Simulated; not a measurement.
## SrTiO₃: geometry relaxation (part 2 of 2)

Continued. System: SrTiO₃ (Pm-3m, 5 atoms in the cell). Method: DFT PBEsol, scalar-relativistic, plane waves, PAW, no spin polarisation; cutoff 420 eV, 8×8×8 k-mesh, Gaussian smearing of 0.02 eV. The structure derives from a Materials Project entry.

Geometry of the input (Å; fractional positions):
```
3.9127  0.0000  0.0000
0.0000  3.9127  0.0000
0.0000  0.0000  3.9127
Sr 0.0000  0.0000  0.0000
Ti 0.5000  0.5000  0.5000
O  0.5000  0.0000  0.5000
O  0.5000  0.5000  0.0000
O  0.0000  0.5000  0.5000
```

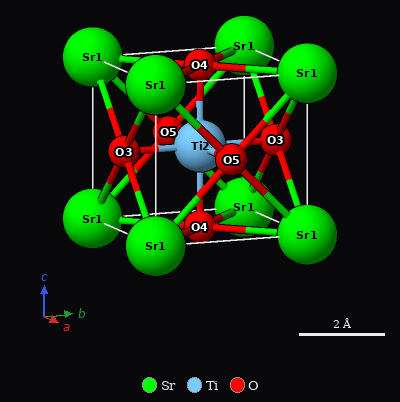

Fig. 1: The geometry at step 3 of the log (ball-and-stick view of the cell of the calculation, seen slightly off an axis; atoms are numbered from 1 in the order of the input).

### The program's output, continued
```
SCF iter   1: F=—  HF=-7657.243214 eV  |F-HF|=—  |Δ(HF+E_count)|=         —  Δρ=1.42e-5  dr2=5.53e-8  ethr=4.15e-7  ⟨swp⟩=3.8  Hψ=7003  notcnv=0
eigensolver tolerance schedule: the retry pair's looser diagonalisation over-reported the residual by 2998.92 of it (diagonalisation noise at 0.67 of the residual, at the tolerance the schedule requests for it); recorded, not acted on — ethr = c·dr2/N_el stays at c = 1.0e-1
SCF iter   2: F=—  HF=-7657.242987 eV  |F-HF|=—  |Δ(HF+E_count)|=   2.26e-4  Δρ=6.85e-6  dr2=1.02e-8  ethr=1.38e-10  ⟨swp⟩=4.0  Hψ=2373  notcnv=0
SCF iter   3: F=—  HF=-7657.242987 eV  |F-HF|=—  |Δ(HF+E_count)|=  8.39e-10  Δρ=4.64e-6  dr2=4.98e-9  ethr=2.54e-11  ⟨swp⟩=1.0  Hψ=875  notcnv=0
SCF iter   4: F=—  HF=-7657.242987 eV  |F-HF|=—  |Δ(HF+E_count)|=  6.58e-10  Δρ=4.40e-7  dr2=1.30e-10  ethr=1.24e-11  ⟨swp⟩=1.4  Hψ=897  notcnv=0
iter 5 did not close the SCF: its close was put off for the readings that it lacked (scf_convergence_deferred on its scf_iter line)
SCF iter   5: F=-7657.242987 eV  HF=-7657.242987 eV  |F-HF|=2.27e-11  |Δ(HF+E_count)|=  1.46e-11  Δρ=2.93e-7  dr2=3.46e-11  ethr=1.00e-12  ⟨swp⟩=1.1  Hψ=877  notcnv=0
iter 6 did not close the SCF: its close was put off for the readings that it lacked (scf_convergence_deferred on its scf_iter line)
SCF iter   6: F=-7657.242987 eV  HF=-7657.242987 eV  |F-HF|=4.55e-12  |Δ(HF+E_count)|=  3.64e-12  Δρ=1.43e-7  dr2=6.80e-12  ethr=1.00e-12  ⟨swp⟩=1.0  Hψ=875  notcnv=0
iter 7 did not close the SCF: its close was put off for the readings that it lacked (scf_convergence_deferred on its scf_iter line)
SCF iter   7: F=-7657.242987 eV  HF=-7657.242987 eV  |F-HF|=1.82e-12  |Δ(HF+E_count)|=    0.00e0  Δρ=6.24e-8  dr2=1.26e-12  ethr=1.00e-12  ⟨swp⟩=1.0  Hψ=875  notcnv=0
iter 8 did not close the SCF: its close was put off for the readings that it lacked (scf_convergence_deferred on its scf_iter line)
SCF iter   8: F=-7657.242987 eV  HF=-7657.242987 eV  |F-HF|=0.00e0  |Δ(HF+E_count)|=  1.82e-12  Δρ=3.66e-8  dr2=4.21e-13  ethr=1.00e-12  ⟨swp⟩=1.0  Hψ=875  notcnv=0
SCF iter   9: F=-7657.242987 eV  HF=-7657.242987 eV  |F-HF|=2.73e-12  |Δ(HF+E_count)|=  3.64e-12  Δρ=1.66e-8  dr2=8.59e-14  ethr=1.00e-12  ⟨swp⟩=3.6  Hψ=2986  notcnv=0
SCF 6 converged in 9 iterations: F = -7657.242987 eV  dr2 = 8.59e-14
relax step   6: F+E_penalty+E_count = -7657.24298737 eV  Δ(F+E_penalty+E_count) = +1.519e-4 eV  max|allowed force component| = 1.338e-28 eV/Å  Δτ_max = 0.0000 Å  P = -0.003 GPa  Ω = 58.915 Å³  stress off target by 3.05e-3 GPa  SCF on the basis re-selected at this cell (its energy is not comparable with the rows above)  (9 SCF iters)
```

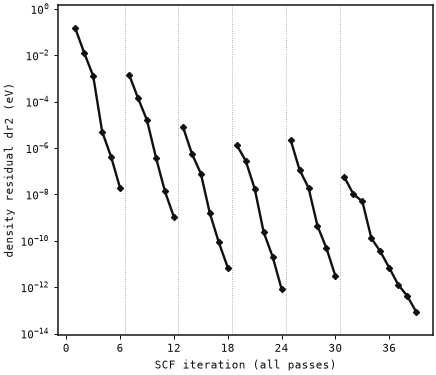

Fig. 2: Convergence of the self-consistent field: density residual dr2 against the SCF iteration. The dotted lines part the SCF passes of the relaxation: geometry steps, rejected trials and re-solves on a re-selected basis. The 6 passes take 6 to 9 iterations each, 39 in all.

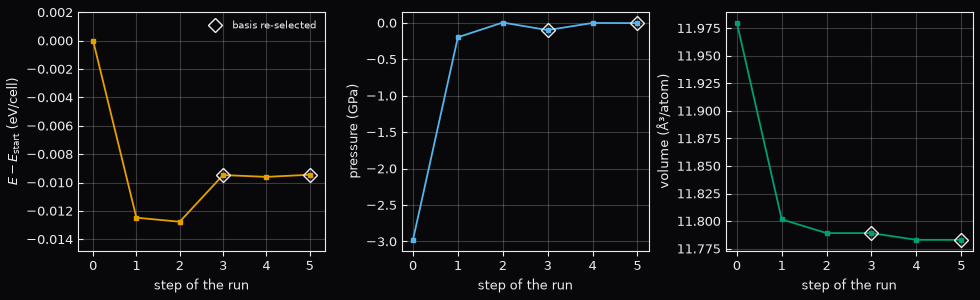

Fig. 3: Progress of the relaxation, step by step (the first geometry is step 0 here and step 1 in the log).

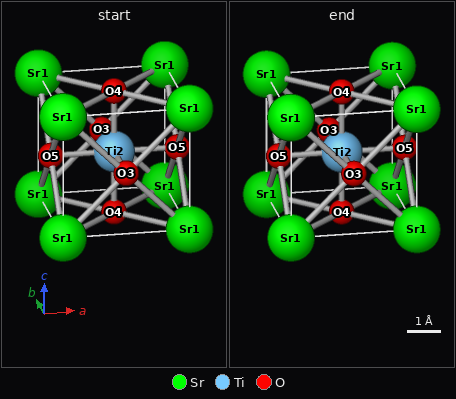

Fig. 4: Before (left) and after (right) the relaxation, at one scale (ball-and-stick view of the cell of the calculation, seen at an oblique angle). No atom moves by more than 0.005 Å relative to the cell. The volume changes by −1.6 %, with a = b = c 3.913 → 3.891 Å (−0.6 %). Among the contacts that change: Sr1–O3 2.767 → 2.751 Å, Ti2–O3 1.956 → 1.946 Å. The space group stays Pm-3m (No. 221). Over 3 geometry steps the energy falls by 9.6 meV per cell of the calculation. All forces vanish by symmetry, so only the cell relaxes. Pressure: −2.98 GPa at the start and 0.00 GPa at the end. The energy change given includes the shifts at the re-selections in mid-walk, which come without any move. A last SCF at the same geometry on a re-selected plane-wave basis shifts the energy by +0.2 meV per cell of the calculation. (Atoms are counted from 1 in the order of the input.)

```
basis re-selected at this cell: Δ(F+E_penalty+E_count) = +1.519e-4 eV, ΔP = -0.002 GPa vs the last step (what re-selecting the basis moved, of the pressure what is left beyond the Pulay correction that the steps carried, after the strain that the cell walked since its last selection, with what the two solves' SCF thresholds leave and, on support functions, any second-order correction that the steps lacked; it is no measure of the basis error at this ecutwfc). This SCF's stress stands 3.05e-3 GPa from its target on what of the cell is left free (relax.cell.stress_tol is 5.00e-2 GPa) and its largest allowed force component is 1.34e-28 eV/Å (relax.f_tol is 5.00e-3 eV/Å): within both
SCF converged after 9 iterations
Free energy (F): -7657.242987 eV
Harris-Foulkes:  -7657.242987 eV  (|F-HF|=2.73e-12)
Internal energy: -7657.242987 eV  (E = F + TS)
E sigma→0 (E₀):  -7657.242987 eV
Fermi energy:    10.929948 eV
--- Per-component energies (eV) ---
  E_band       = -202.084043
  E_kinetic    = 1046.211752
  E_local      = -2367.041467  (includes V_loc(G=0)·N_el)
  E_nonlocal   = 351.497144
  E_hartree    = 825.560600
  E_xc         = -491.039861
  E_vxc        = -569.042883  (∫ρ·V_xc dr)
  E_paw        = -4121.206449  (= ΣΔE_a)
  E_vpaw       = -314.837374  (= ΣTr[D̂ρ^β])
  E_aug_tail   = 0.007591  (compensation charges beyond the density's cutoff)
  E_ewald      = -2901.611894
  E_core_change = 0.379595  (= ΣΔE_core)
  E_smearing   = -0.000000  (= −TS)
  E_closure    = -0.000000  (closes the sum)
  Σ components = -7657.242987   (vs F -7657.242987, Δ=0.00e0)
--- Forces (eV/Å), atoms counted from 1 ---
  atom   1  Sr    -0.00000000    -0.00000000    -0.00000000
  atom   2  Ti    -0.00000000     0.00000000    -0.00000000
  atom   3  O      0.00000000     0.00000000    -0.00000000
  atom   4  O     -0.00000000    -0.00000000     0.00000000
  atom   5  O      0.00000000     0.00000000     0.00000000
  max |Σ_I F_I| component: 1.72e-28 eV/Å
--- Stress (GPa, compression-positive) ---
       -0.003053       0.000000       0.000000
        0.000000      -0.003053       0.000000
        0.000000       0.000000      -0.003053
  P = ⅓ Tr σ = -0.0031 GPa (-0.031 kbar)
--- Band table (eV; the first three rows and the last of 35) ---
  k-point 0: bands = ["-46.0803", "-22.5439", "-22.4675", "-22.4675", "-22.4675", "-7.3856", "-6.3718", "-6.3718", "-4.5717", "-4.5717", "-4.5717", "7.1522", "7.1522", "7.1522", "8.7956", "8.7956", "8.7956", "9.6625", "9.6625", "9.6625", "11.8559", "11.8559", "11.8559", "14.4591", "14.4591"]
  k-point 1: bands = ["-46.0801", "-22.5659", "-22.4670", "-22.4670", "-22.4529", "-7.3910", "-6.3744", "-6.3656", "-4.5642", "-4.5642", "-4.4630", "6.9437", "7.1391", "7.1391", "8.5853", "8.5853", "8.6523", "9.1761", "9.5607", "9.5607", "11.8809", "12.2227", "12.2227", "14.4648", "14.9267"]
  k-point 2: bands = ["-46.0796", "-22.6064", "-22.4658", "-22.4658", "-22.4298", "-7.4563", "-6.3506", "-6.2859", "-4.5460", "-4.5460", "-4.2344", "6.4210", "7.1128", "7.1128", "8.1397", "8.1397", "8.3050", "8.3376", "9.4138", "9.4138", "11.9427", "12.9614", "12.9614", "14.4726", "15.7695"]
  k-point 34: bands = ["-46.0761", "-22.5368", "-22.5368", "-22.5368", "-22.4769", "-5.9798", "-5.9798", "-5.9798", "-4.8624", "-4.8624", "-4.8624", "5.3018", "5.7809", "5.7809", "6.2071", "6.2071", "6.2071", "10.0040", "10.0040", "10.0040", "14.5689", "14.5689", "14.5689", "16.9416", "16.9416"]
--- Relaxed structure (4 steps of the walk, 4 accepted, 2 SCFs on fresh bases) ---
  F+E_penalty+E_count = -7657.24298737 eV   max|allowed force component| = 1.338e-28 eV/Å   (the final SCF, on the basis selected at the relaxed cell)
  cell:  # Å, volume = 58.9150 Å³
    - [3.891125230881724, -2.5679065925163143e-34, -6.419766481290786e-35]
    - [-2.5679065925163143e-34, 3.891125230881724, 0.0]
    - [-6.419766481290786e-35, 0.0, 3.891125230881724]
  atoms:
    - { symbol: Sr, position: [-7.274420992688014e-37, -6.729640565893813e-38, -4.806886118683695e-38] }
    - { symbol: Ti, position: [0.5000000000000001, 0.5000000000000001, 0.5000000000000001] }
    - { symbol: O, position: [0.5000000000000001, -6.729640566613905e-38, 0.5000000000000001] }
    - { symbol: O, position: [0.5000000000000001, 0.5000000000000001, 1.6022953730250683e-38] }
    - { symbol: O, position: [5.383712452669746e-37, 0.5000000000000001, 0.5000000000000001] }
```

### Trajectory as extended XYZ (Å, eV, eV/Å), 6 frames, from step=1 to step=6
```
5
Lattice="3.9127 0.0000 0.0000 0.0000 3.9127 0.0000 0.0000 0.0000 3.9127" Properties=species:S:1:pos:R:3:forces:R:3 step=1 energy=-7657.23354 pressure_GPa=-2.98
Sr    0.0000    0.0000    0.0000    0.0000   0.0000   0.0000
Ti    1.9564    1.9564    1.9564    0.0000   0.0000   0.0000
O     1.9564    0.0000    1.9564    0.0000   0.0000   0.0000
O     1.9564    1.9564    0.0000    0.0000   0.0000   0.0000
O     0.0000    1.9564    1.9564    0.0000   0.0000   0.0000
5
Lattice="3.8932 0.0000 0.0000 0.0000 3.8932 0.0000 0.0000 0.0000 3.8932" Properties=species:S:1:pos:R:3:forces:R:3 step=2 energy=-7657.24601 pressure_GPa=-0.20
Sr    0.0000    0.0000    0.0000    0.0000   0.0000   0.0000
Ti    1.9466    1.9466    1.9466    0.0000   0.0000   0.0000
O     1.9466    0.0000    1.9466    0.0000   0.0000   0.0000
O     1.9466    1.9466    0.0000    0.0000   0.0000   0.0000
O     0.0000    1.9466    1.9466    0.0000   0.0000   0.0000
5
Lattice="3.8918 0.0000 0.0000 0.0000 3.8918 0.0000 0.0000 0.0000 3.8918" Properties=species:S:1:pos:R:3:forces:R:3 step=3 energy=-7657.24630 pressure_GPa=0.00
Sr    0.0000    0.0000    0.0000    0.0000   0.0000   0.0000
Ti    1.9459    1.9459    1.9459    0.0000   0.0000   0.0000
O     1.9459    0.0000    1.9459    0.0000   0.0000   0.0000
O     1.9459    1.9459    0.0000    0.0000   0.0000   0.0000
O     0.0000    1.9459    1.9459    0.0000   0.0000   0.0000
5
Lattice="3.8918 0.0000 0.0000 0.0000 3.8918 0.0000 0.0000 0.0000 3.8918" Properties=species:S:1:pos:R:3:forces:R:3 step=4 energy=-7657.24301 pressure_GPa=-0.10
Sr    0.0000    0.0000    0.0000    0.0000   0.0000   0.0000
Ti    1.9459    1.9459    1.9459    0.0000   0.0000   0.0000
O     1.9459    0.0000    1.9459    0.0000   0.0000   0.0000
O     1.9459    1.9459    0.0000    0.0000   0.0000   0.0000
O     0.0000    1.9459    1.9459    0.0000   0.0000   0.0000
5
Lattice="3.8911 0.0000 0.0000 0.0000 3.8911 0.0000 0.0000 0.0000 3.8911" Properties=species:S:1:pos:R:3:forces:R:3 step=5 energy=-7657.24314 pressure_GPa=-0.00
Sr    0.0000    0.0000    0.0000    0.0000   0.0000   0.0000
Ti    1.9456    1.9456    1.9456    0.0000   0.0000   0.0000
O     1.9456    0.0000    1.9456    0.0000   0.0000   0.0000
O     1.9456    1.9456    0.0000    0.0000   0.0000   0.0000
O     0.0000    1.9456    1.9456    0.0000   0.0000   0.0000
5
Lattice="3.8911 0.0000 0.0000 0.0000 3.8911 0.0000 0.0000 0.0000 3.8911" Properties=species:S:1:pos:R:3:forces:R:3 step=6 energy=-7657.24299 pressure_GPa=-0.00
Sr    0.0000    0.0000    0.0000    0.0000   0.0000   0.0000
Ti    1.9456    1.9456    1.9456    0.0000   0.0000   0.0000
O     1.9456    0.0000    1.9456    0.0000   0.0000   0.0000
O     1.9456    1.9456    0.0000    0.0000   0.0000   0.0000
O     0.0000    1.9456    1.9456    0.0000   0.0000   0.0000
```

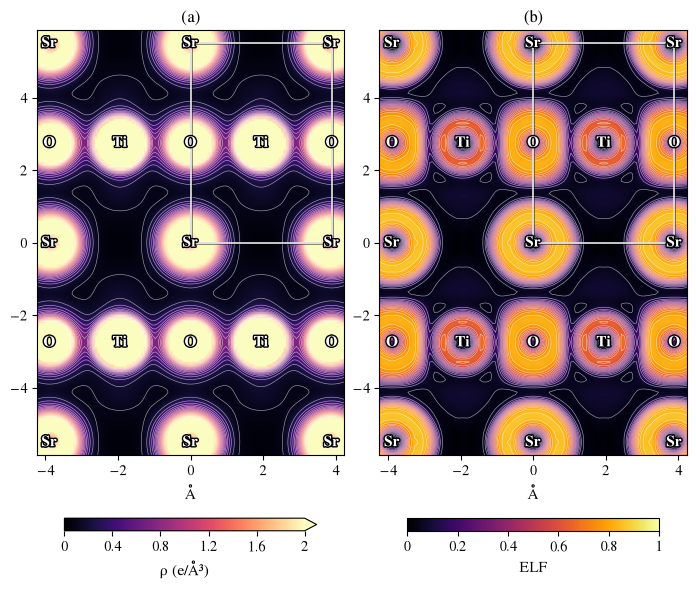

Fig. 5: (a) valence pseudo-density; (b) electron localisation function on the (101̄) plane of the conventional cell. Atoms in the plane: Sr, Ti and O. Ti–O (1.95 Å): ρ at the midpoint is about 0.73 e/Å³; the ELF is about 0.20 at the midpoint. Sr–O (2.75 Å): the density is about 0.15 e/Å³ at the midpoint; the ELF is about 0.05 at the midpoint, which marks a contact without a shared pair. Away from the nuclei the density in this plane falls to 0.04 e/Å³ at its lowest. The strong features right at Sr and Ti lie inside the PAW spheres (semicore, d or f shells) and say nothing about bonding. The fields are those of the smooth PAW valence density.

### Summary

```csv
quantity,value
outcome,converged
space group (tolerance 0.01 Å),Pm-3m (221)
electrons treated,40
free energy,−7657.2430 eV
Fermi energy,10.930 eV
gap on the k-point mesh,1.85 eV
pressure,0.00 GPa
final volume,58.91 Å³
largest force (length of the vector) at the end,under 0.001 eV/Å
final cell,"a = 3.891 Å, b = 3.891 Å, c = 3.891 Å, α = 90.00°, β = 90.00°, γ = 90.00°"
hardware,"8 threads of Intel Xeon @ 2.70GHz, 189 GiB of memory available, shared host"
wall time,7.3 s (CPU time 34 s)
peak memory,0.49 GiB
```
